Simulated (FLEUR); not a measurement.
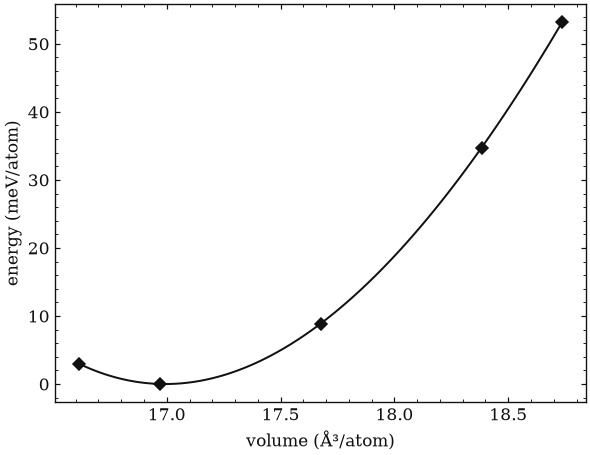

The picture above shows the energy against volume for Ti, space group Im-3m (No. 229).

Cell as given: a = 2.842 Å, b = 2.842 Å, c = 2.842 Å, α = 109.47°, β = 109.47°, γ = 109.47°; 1 atom.

How it was computed, with FLEUR MaX-R8.1 (later development tree): all-electron LAPW DFT, no spin polarisation; energies at scaled volumes of the given cell, shape and fractions fixed, counted from the fit's minimum, third-order Birch-Murnaghan fit. Level: SCAN.

- k mesh: 11×11×11
- occupations: Fermi–Dirac
- smearing width: 0.05 eV
- potentials: all electron
- program settings: basis FLAPW, kmax 4.1 1/bohr

The numbers behind the figure:

```csv
volume (Å³/atom),energy (meV/atom)
16.62,2.96
16.97,0.02
17.68,8.88
18.38,34.76
18.74,53.18
```
